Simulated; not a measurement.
# CsAuF4: one candidate structure

Aim: relax CsAuF4 from this start, structure listed in a database for this formula (Immm, No. 71), and see where it ends.

Computed with an electronic-structure code (DFT PBE, scalar-relativistic, plane waves, PAW, unless a step's input says otherwise).

## 1. Starting point

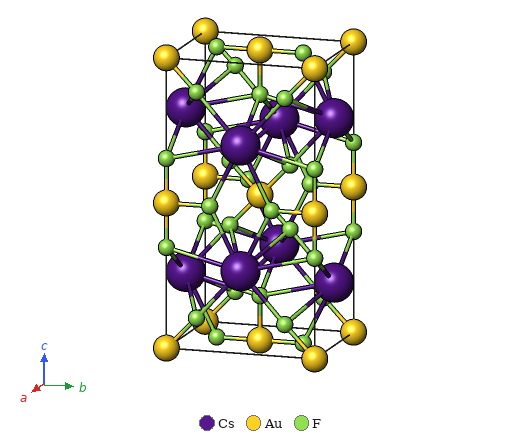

Start, viewed slightly off an axis; caesium purple, gold amber, fluorine green. Atoms on the faces are drawn again on the opposite ones. The cell drawn here is the conventional one.

Coordinates:

```
Cs Au F
1.0
    -2.66866    3.31889    6.33852
     2.66866   -3.31889    6.33852
     2.66866    3.31889   -6.33852
Cs Au F
2 2 8
Cartesian
  2.6687 0.0000 2.7459
  0.0000 3.3189 3.5927
  0.0000 0.0000 6.3385
  0.0000 0.0000 0.0000
  2.6687 1.3820 0.0000
  0.0000 0.0000 4.3958
  2.6687 1.9764 4.9358
  0.0000 5.2953 1.4028
  0.0000 1.9368 6.3385
  2.6687 -1.9764 4.9358
  0.0000 0.0000 8.2812
  0.0000 1.3425 1.4028
```

## 2. Probe: one point at the start

input.yaml reads:

```yaml
crystal:
  lattice:
    - [-2.668656592, 3.3188869471, 6.3385217871]
    - [2.668656592, -3.3188869471, 6.3385217871]
    - [2.668656592, 3.3188869471, -6.3385217871]
  atoms:
    - { symbol: Cs, position: [0.21660112, 0.71660112, 0.5] }
    - { symbol: Cs, position: [0.78339888, 0.28339888, 0.5] }
    - { symbol: Au, position: [0.5, 0.5, 0.0] }
    - { symbol: Au, position: [0.0, 0.0, 0.0] }
    - { symbol: F, position: [0.20820928, 0.5, 0.70820928] }
    - { symbol: F, position: [0.34675471, 0.34675471, 0.0] }
    - { symbol: F, position: [0.68709234, 0.8893464, 0.79774594] }
    - { symbol: F, position: [0.90839953, 0.1106536, 0.79774594] }
    - { symbol: F, position: [0.79179072, 0.5, 0.29179072] }
    - { symbol: F, position: [0.09160047, 0.8893464, 0.20225407] }
    - { symbol: F, position: [0.65324529, 0.65324529, 0.0] }
    - { symbol: F, position: [0.31290766, 0.1106536, 0.20225407] }
basis:
  ecutwfc: 420
kpoints:
  mp_grid: { grid: [4, 4, 4] }
hamiltonian:
  xc: pbe
scf:
  occupations: { method: gaussian, width: 0.1 }
  lower_state_search: "off"
output:
  forces: true
  stress: true
  eigenvalues: true
```

The run is started by

```console
$ dft run input.yaml --threads 1 --pin off --max-ram 2560MiB --backend cpu --events-out ev --progress --plain --runs-dir out
```

The log of the run, cut to the lines that bear on the results:

```text
[...]
SCF converged after 7 iterations
Free energy (F): -44106.275292 eV
[...]
E sigma→0 (E₀):  -44106.275292 eV
Fermi energy:    4.853677 eV
[...]
--- Forces (eV/Å), atoms counted from 1 ---
  atom   1  Cs    -0.00000000    -0.00000000     0.03222788
  atom   2  Cs     0.00000000     0.00000000    -0.03222788
  atom   3  Au     0.00000000    -0.00000000     0.00000000
  atom   4  Au     0.00000000    -0.00000000     0.00000000
  atom   5  F     -0.00000000    -0.10911521     0.00000000
  atom   6  F     -0.00000000    -0.00000000    -0.20456029
  atom   7  F      0.00000000    -0.13085983    -0.14577434
  atom   8  F     -0.00000000    -0.13085983     0.14577434
[...]
--- Stress (GPa, compression-positive) ---
        2.443854       0.000000       0.000000
        0.000000       2.901479       0.000000
        0.000000       0.000000       2.931336
  P = ⅓ Tr σ = 2.7589 GPa (27.589 kbar)
--- Band table (eV; the first three rows and the last of 18) ---
[...]
```

Run time: 21 s. Hardware: 1 thread of Arm Neoverse V1, shared host; peak memory 0.61 GiB.

The probe gives pressure 2.8 GPa, largest force 0.20 eV/Å, gap on this mesh 2.42 eV. The gap decides the next run's mesh: 8×8×8 points and a smearing of 0.02 eV.

## 3. Relaxing cell and atoms

Edit input.yaml of step 2 so:

```diff
@@ -21,3 +21,3 @@
 kpoints:
-  mp_grid: { grid: [4, 4, 4] }
+  mp_grid: { grid: [8, 8, 8] }
 hamiltonian:
@@ -25,4 +25,3 @@
 scf:
-  occupations: { method: gaussian, width: 0.1 }
-  lower_state_search: "off"
+  occupations: { method: gaussian, width: 0.02 }
 output:
@@ -31 +30,6 @@
   eigenvalues: true
+relax:
+  adjacent_minimum: "off"
+  f_tol: 0.01
+  max_steps: 80
+  cell: { stress_tol: 0.05 }
```

The run is started by

```console
$ dft run input.yaml --threads 1 --pin off --max-ram 2560MiB --backend cpu --events-out ev --progress --plain --runs-dir out
```

The log of the run:

```text
Warning: RAYON_NUM_THREADS=1 ignored (pool sized by the plan → 1); use --threads N
Engine: dft, aarch64-unknown-linux-gnu
Pseudopotentials: kind: paw
Pseudopotential: Cs, paw, valence charge 9, recommended cutoff 420 eV (normal), Cs.paw
Pseudopotential: Au, paw, valence charge 19, recommended cutoff 420 eV (normal), Au.paw
Pseudopotential: F, paw, valence charge 7, recommended cutoff 420 eV (normal), F.paw
Functional definition: PBE
  parameter kappa = 0.804
  parameter beta = 0.06672455060314922
  exchange = pbe_x(kappa = kappa, mu = beta*pi^2/3)
  correlation = pbe_c(beta = beta)
Crystal: 12 atoms, lattice volume = 224.560 Å³
Basis set: ecut = 420 eV, 4351 PW (Γ), exchange–correlation on 108×108×108 points (8 copies of the dense FFT grid, shifted against one another)
Bands: 68, of which v1, the nominal top of the filled ones, is band 56 counted from 1 (55 counted from 0)
Symmetry: 8 space group operations
Space group: Immm (ITA 71), of the structure as read, at distance tolerance 6.1e-5 Å
k-points: 95 of 512
Non-local potential: Cs, projectors of the file, l = 0: 3, l = 1: 2, l = 2: 2, l = 3: 2
Non-local potential: Au, projectors of the file, l = 0: 3, l = 1: 2, l = 2: 2, l = 3: 1
Non-local potential: F, projectors of the file, l = 0: 2, l = 1: 2, l = 2: 1
PAW form: soft (Blöchl's): semilocal exchange-correlation on the pseudo side does not see the compensation charge
PAW one-centre angular grid: Cs, 194 points (default); XC on 64 Gauss nodes
PAW one-centre angular grid: Au, 590 points (default); XC on 64 Gauss nodes
PAW one-centre angular grid: F, 110 points (default); XC on 64 Gauss nodes
Initial density: superposition of atomic densities (neutral atoms: chi_scale 0, normalization atom), corrected by the library's trained network
Initial wavefunctions: pseudopotential atomic-orbital guess
Functional: x = pbe(κ = 0.804, μ = 0.2195149727645171), c = pbe(β = 0.06672455060314922)
SCF iter   1: F=—  HF=-44106.266248 eV  |F-HF|=—  |Δ(HF+E_count)|=         —  Δρ=1.99e-3  dr2=5.82e-3  ethr=1.77e-3  ⟨swp⟩=6.2  Hψ=25181  notcnv=0  defer=48
preconditioner: auto → Resta (q_TF=auto, 2.430 Å⁻¹)  ε∞=3.9  [insulator: Δε(μ)=2.389 eV  Ē_g=14.214 eV  σ=0.020 eV  W_gap=1.00  n_scr=48 (ndim 8)  ℏωp=24.3 eV  f_vac=0.127  D(μ)=0.00/eV (n_scr^D=0)  ε∞_Penn≈3.9]
SCF iter   2: F=—  HF=-44106.274337 eV  |F-HF|=—  |Δ(HF+E_count)|=   8.09e-3  Δρ=1.17e-3  dr2=1.33e-3  ethr=5.20e-6  ⟨swp⟩=2.5  Hψ=12623  notcnv=0  defer=667
SCF iter   3: F=—  HF=-44106.275284 eV  |F-HF|=—  |Δ(HF+E_count)|=   9.47e-4  Δρ=4.99e-4  dr2=4.03e-4  ethr=1.18e-6  ⟨swp⟩=2.0  Hψ=9909  notcnv=0  defer=667
SCF iter   4: F=—  HF=-44106.275614 eV  |F-HF|=—  |Δ(HF+E_count)|=   3.31e-4  Δρ=1.05e-4  dr2=5.05e-5  ethr=3.60e-7  ⟨swp⟩=2.9  Hψ=11041  notcnv=0  defer=667
SCF iter   5: F=—  HF=-44106.275606 eV  |F-HF|=—  |Δ(HF+E_count)|=   8.74e-6  Δρ=7.35e-5  dr2=8.70e-6  ethr=4.51e-8  ⟨swp⟩=2.1  Hψ=9241  notcnv=0  defer=667
SCF iter   6: F=—  HF=-44106.275610 eV  |F-HF|=—  |Δ(HF+E_count)|=   4.62e-6  Δρ=3.64e-5  dr2=2.13e-6  ethr=7.76e-9  ⟨swp⟩=2.0  Hψ=10322  notcnv=0  defer=667
SCF iter   7: F=-44106.275610 eV  HF=-44106.275610 eV  |F-HF|=6.95e-8  |Δ(HF+E_count)|=   1.88e-7  Δρ=6.40e-6  dr2=6.24e-8  ethr=8.93e-11  ⟨swp⟩=9.2  Hψ=34476  notcnv=0
SCF 1 converged in 7 iterations: F = -44106.275610 eV  dr2 = 6.24e-8
relax step   1: F+E_penalty+E_count = -44106.27561048 eV  Δ(F+E_penalty+E_count) = +0.000e0 eV  max|allowed force component| = 2.046e-1 eV/Å  Δτ_max = 0.0000 Å  P = +2.759 GPa  Ω = 224.560 Å³  (7 SCF iters, dr2 threshold 1.00e-7 eV, accepted)
[... from here on, the SCF cycles and remarks between the steps are left out ...]
relax step   2: F+E_penalty+E_count = -44106.30998790 eV  Δ(F+E_penalty+E_count) = -3.438e-2 eV  max|allowed force component| = 9.208e-2 eV/Å  Δτ_max = 0.0539 Å  P = -0.660 GPa  Ω = 248.989 Å³  energy of the carried Pulay correction = -6.498e-2 eV  (8 SCF iters, dr2 threshold 1.20e-6 eV, accepted)
relax step   3: F+E_penalty+E_count = -44106.35361352 eV  Δ(F+E_penalty+E_count) = -4.363e-2 eV  max|allowed force component| = 4.966e-2 eV/Å  Δτ_max = 0.0300 Å  P = +0.072 GPa  Ω = 242.001 Å³  energy of the carried Pulay correction = -4.708e-2 eV  (7 SCF iters, dr2 threshold 1.20e-6 eV, accepted)
relax step   4: F+E_penalty+E_count = -44106.35482647 eV  Δ(F+E_penalty+E_count) = -1.213e-3 eV  max|allowed force component| = 1.630e-2 eV/Å  Δτ_max = 0.0052 Å  P = +0.034 GPa  Ω = 241.720 Å³  energy of the carried Pulay correction = -4.635e-2 eV  (5 SCF iters, dr2 threshold 1.54e-7 eV, accepted)
relax step   5: F+E_penalty+E_count = -44106.35483238 eV  Δ(F+E_penalty+E_count) = -5.907e-6 eV  max|allowed force component| = 1.165e-3 eV/Å  Δτ_max = 0.0027 Å  P = -0.000 GPa  Ω = 241.735 Å³  energy of the carried Pulay correction = -4.639e-2 eV  (6 SCF iters, dr2 threshold 1.66e-8 eV, accepted)
relax step   6: F+E_penalty+E_count = -44106.43847961 eV  Δ(F+E_penalty+E_count) = -8.365e-2 eV  max|allowed force component| = 2.634e-3 eV/Å  Δτ_max = 0.0000 Å  P = +0.632 GPa  Ω = 241.735 Å³  stress off target by 9.28e-1 GPa  SCF on the basis re-selected at this cell (its energy is not comparable with the rows above)  (8 SCF iters)
relax step   7: F+E_penalty+E_count = -44106.44295503 eV  Δ(F+E_penalty+E_count) = -4.475e-3 eV  max|allowed force component| = 2.431e-2 eV/Å  Δτ_max = 0.0122 Å  P = +0.312 GPa  Ω = 247.235 Å³  energy of the carried Pulay correction = -1.694e-2 eV  (7 SCF iters, dr2 threshold 1.20e-6 eV, accepted)
relax step   8: F+E_penalty+E_count = -44106.43281235 eV  Δ(F+E_penalty+E_count) = +1.014e-2 eV  max|allowed force component| = 3.193e-3 eV/Å  Δτ_max = 0.0076 Å  P = +0.026 GPa  Ω = 251.364 Å³  energy of the carried Pulay correction = -3.164e-2 eV  (8 SCF iters, dr2 threshold 3.47e-7 eV, accepted)
relax step   9: F+E_penalty+E_count = -44106.47128656 eV  Δ(F+E_penalty+E_count) = -3.847e-2 eV  max|allowed force component| = 3.740e-3 eV/Å  Δτ_max = 0.0000 Å  P = +0.137 GPa  Ω = 251.364 Å³  stress off target by 2.96e-1 GPa  SCF on the basis re-selected at this cell (its energy is not comparable with the rows above)  (8 SCF iters)
relax step  10: F+E_penalty+E_count = -44106.46697394 eV  Δ(F+E_penalty+E_count) = +4.313e-3 eV  max|allowed force component| = 2.226e-3 eV/Å  Δτ_max = 0.0048 Å  P = +0.017 GPa  Ω = 253.933 Å³  energy of the carried Pulay correction = -7.424e-3 eV  (7 SCF iters, dr2 threshold 2.19e-7 eV, accepted)
relax step  11: F+E_penalty+E_count = -44106.46514357 eV  Δ(F+E_penalty+E_count) = +1.830e-3 eV  max|allowed force component| = 6.239e-2 eV/Å  Δτ_max = 0.0098 Å  P = +0.180 GPa  Ω = 254.002 Å³  energy of the carried Pulay correction = -8.209e-3 eV  (8 SCF iters, dr2 threshold 1.48e-8 eV, rejected (line search))
relax step  12: F+E_penalty+E_count = -44106.46519959 eV  Δ(F+E_penalty+E_count) = +1.774e-3 eV  max|allowed force component| = 8.691e-4 eV/Å  Δτ_max = 0.0012 Å  P = -0.000 GPa  Ω = 254.564 Å³  energy of the carried Pulay correction = -9.433e-3 eV  (11 SCF iters, accepted)
relax step  13: F+E_penalty+E_count = -44106.47581833 eV  Δ(F+E_penalty+E_count) = -1.062e-2 eV  max|allowed force component| = 8.341e-4 eV/Å  Δτ_max = 0.0000 Å  P = +0.029 GPa  Ω = 254.564 Å³  stress off target by 1.06e-1 GPa  SCF on the basis re-selected at this cell (its energy is not comparable with the rows above)  (6 SCF iters)
relax step  14: F+E_penalty+E_count = -44106.47369258 eV  Δ(F+E_penalty+E_count) = +2.126e-3 eV  max|allowed force component| = 3.982e-3 eV/Å  Δτ_max = 0.0030 Å  P = +0.002 GPa  Ω = 255.453 Å³  energy of the carried Pulay correction = -2.614e-3 eV  (7 SCF iters, dr2 threshold 2.79e-8 eV, accepted)
relax step  15: F+E_penalty+E_count = -44106.47645574 eV  Δ(F+E_penalty+E_count) = -2.763e-3 eV  max|allowed force component| = 4.009e-3 eV/Å  Δτ_max = 0.0000 Å  P = +0.009 GPa  Ω = 255.453 Å³  stress off target by 4.73e-2 GPa  SCF on the basis re-selected at this cell (its energy is not comparable with the rows above)  (6 SCF iters)
basis re-selected at this cell: Δ(F+E_penalty+E_count) = -2.763e-3 eV, ΔP = +0.008 GPa vs the last step (what re-selecting the basis moved, of the pressure what is left beyond the Pulay correction that the steps carried, after the strain that the cell walked since its last selection, with what the two solves' SCF thresholds leave and, on support functions, any second-order correction that the steps lacked; it is no measure of the basis error at this ecutwfc). This SCF's stress stands 4.73e-2 GPa from its target on what of the cell is left free (relax.cell.stress_tol is 5.00e-2 GPa) and its largest allowed force component is 4.01e-3 eV/Å (relax.f_tol is 1.00e-2 eV/Å): within both
SCF converged after 6 iterations
Free energy (F): -44106.476456 eV
Harris-Foulkes:  -44106.476456 eV  (|F-HF|=7.28e-12)
Internal energy: -44106.476456 eV  (E = F + TS)
E sigma→0 (E₀):  -44106.476456 eV
Fermi energy:    3.477103 eV
--- Per-component energies (eV) ---
  E_band       = -1468.517878
  E_kinetic    = 3125.803759
  E_local      = -13968.033356  (includes V_loc(G=0)·N_el)
  E_nonlocal   = 795.213703
  E_hartree    = 5737.005430
  E_xc         = -1437.047729
  E_vxc        = -1613.100373  (∫ρ·V_xc dr)
  E_paw        = -31143.980247  (= ΣΔE_a)
  E_vpaw       = -1282.431576  (= ΣTr[D̂ρ^β])
  E_aug_tail   = 0.018865  (compensation charges beyond the density's cutoff)
  E_ewald      = -7215.456881
  E_smearing   = -0.000000  (= −TS)
  E_closure    = -0.000000  (closes the sum)
  Σ components = -44106.476456   (vs F -44106.476456, Δ=0.00e0)
--- Forces (eV/Å), atoms counted from 1 ---
  atom   1  Cs     0.00000000     0.00000000     0.00400869
  atom   2  Cs     0.00000000     0.00000000    -0.00400869
  atom   3  Au     0.00000000     0.00000000    -0.00000000
  atom   4  Au     0.00000000     0.00000000    -0.00000000
  atom   5  F      0.00000000     0.00173655     0.00000000
  atom   6  F      0.00000000     0.00000000     0.00306818
  atom   7  F      0.00000000     0.00042699     0.00182111
  atom   8  F      0.00000000     0.00042699    -0.00182111
  atom   9  F      0.00000000    -0.00173655     0.00000000
  atom  10  F      0.00000000    -0.00042699     0.00182111
  atom  11  F      0.00000000     0.00000000    -0.00306818
  atom  12  F      0.00000000    -0.00042699    -0.00182111
  max |Σ_I F_I| component: 4.34e-19 eV/Å
--- Stress (GPa, compression-positive) ---
        0.047259       0.000000       0.000000
        0.000000      -0.005253       0.000000
        0.000000       0.000000      -0.013525
  P = ⅓ Tr σ = 0.0095 GPa (0.095 kbar)
--- Band table (eV; the first three rows and the last of 95) ---
  k-point 0: bands = ["-102.4192", "-102.4100", "-54.1621", "-54.1303", "-54.1280", "-54.1168", "-53.1581", "-53.1486", "-19.0878", "-18.9598", "-18.8076", "-18.7642", "-18.6240", "-18.6109", "-18.6070", "-18.5248", "-15.9968", "-15.9835", "-3.8707", "-3.8096", "-3.2818", "-3.1444", "-2.9955", "-2.9572", "-2.9376", "-2.7971", "-2.7727", "-2.3352", "-2.2074", "-2.1016", "-1.6562", "-1.2877", "-1.2481", "-0.9191", "-0.8101", "-0.7760", "-0.6939", "-0.5921", "-0.4745", "0.2694", "0.3534", "0.3712", "0.4769", "0.5718", "0.6220", "0.6280", "0.8360", "0.9407", "1.0189", "1.0218", "1.8776", "1.9150", "1.9809", "2.0414", "2.1321", "2.1350", "4.8024", "4.8886", "7.2036", "9.8555", "10.2627", "10.3880", "10.4159", "10.4897", "10.8665", "11.0104", "11.5454", "12.0815"]
[... 3 lines left out ...]
--- Relaxed structure (11 steps of the walk, 10 accepted, 4 SCFs on fresh bases) ---
  F+E_penalty+E_count = -44106.47645574 eV   max|allowed force component| = 4.009e-3 eV/Å   (the final SCF, on the basis selected at the relaxed cell)
  cell:  # Å, volume = 255.4531 Å³
    - [-2.9165075990141083, 3.4585684212872674, 6.331283313918928]
    - [2.9165075990141083, -3.4585684212872674, 6.331283313918928]
    - [2.9165075990141083, 3.4585684212872674, -6.331283313918928]
  atoms:
    - { symbol: Cs, position: [0.21825454382170661, 0.7182545438217066, 0.5] }
    - { symbol: Cs, position: [0.7817454561782933, 0.2817454561782934, 0.5] }
    - { symbol: Au, position: [0.4999999999999999, 0.4999999999999999, -5.223746184178309e-17] }
    - { symbol: Au, position: [4.423510558245748e-19, 5.986739071279142e-20, -5.223746184178309e-17] }
    - { symbol: F, position: [0.21822622337594277, 0.49999999999999994, 0.7182262233759427] }
    - { symbol: F, position: [0.34575282682868036, 0.34575282682868036, -5.223746184178309e-17] }
    - { symbol: F, position: [0.6937135498691023, 0.8887470038897414, 0.804966545979361] }
    - { symbol: F, position: [0.9162195420896192, 0.11125299611025861, 0.8049665459793608] }
    - { symbol: F, position: [0.7817737766240571, 0.49999999999999994, 0.2817737766240572] }
    - { symbol: F, position: [0.08378045791038052, 0.8887470038897413, 0.19503345402063915] }
    - { symbol: F, position: [0.6542471731713193, 0.6542471731713193, -5.223746184178309e-17] }
    - { symbol: F, position: [0.3062864501308977, 0.11125299611025857, 0.1950334540206391] }
```

Wall time 33 min (1 thread of Arm Neoverse V1, shared host); peak memory 1.3 GiB.

Step by step:

```
step  energy from step 1 (eV/cell)  largest force component (eV/Å)  pressure (GPa)  volume (Å³)
   1                        0.0000                          0.2046            2.76       224.56
   2                       -0.0344                          0.0921           -0.66       248.99
   3                       -0.0780                          0.0497            0.07       242.00
   4                       -0.0792                          0.0163            0.03       241.72
   5                       -0.0792                          0.0012            0.00       241.74
   6                       -0.1629                          0.0026            0.63       241.74
   7                       -0.1673                          0.0243            0.31       247.23
   8                       -0.1572                          0.0032            0.03       251.36
   9                       -0.1957                          0.0037            0.14       251.36
  10                       -0.1914                          0.0022            0.02       253.93
  11                       -0.1895                          0.0624            0.18       254.00
  12                       -0.1896                          0.0009            0.00       254.56
  13                       -0.2002                          0.0008            0.03       254.56
  14                       -0.1981                          0.0040            0.00       255.45
  15                       -0.2008                          0.0040            0.01       255.45
```

Step 1 is the start. Steps 6, 9, 13, 15 each repeat the geometry before them on a plane-wave basis chosen anew, so the energy can jump there without any move. Step 11 was tried and not accepted. The walk judges its steps with a correction for the finite basis (Pulay term) that this column leaves out, so accepted steps can climb here and lower ones be refused.

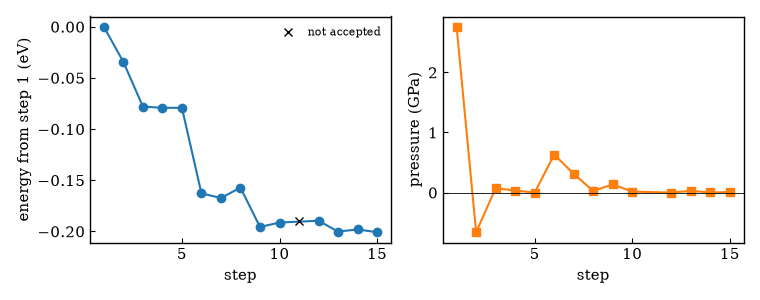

Energy and pressure along the relaxation.

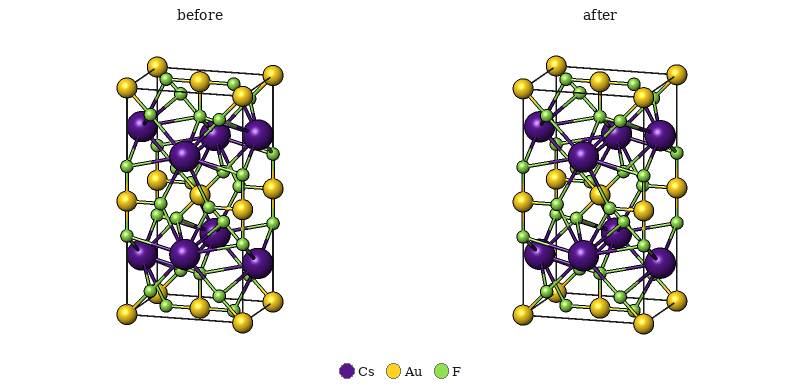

The structure before (left) and after (right) the relaxation, drawn at the same scale.

Lengths and angles in the start's conventional setting:

|  | before | after | change |
| --- | --- | --- | --- |
| a (Å) | 5.337 | 5.833 | +9.3 % |
| b (Å) | 6.638 | 6.917 | +4.2 % |
| c (Å) | 12.677 | 12.663 | -0.1 % |
| volume (Å³/atom) | 18.71 | 21.29 | +13.8 % |
| shortest distance (Å) | 1.937 | 1.949 | +0.6 % |
| space group (0.01 Å) | Immm | Immm | same |

The run keeps the 8 symmetry operations of the start, so it could not have lowered the symmetry.

[end of part 1 of 2]
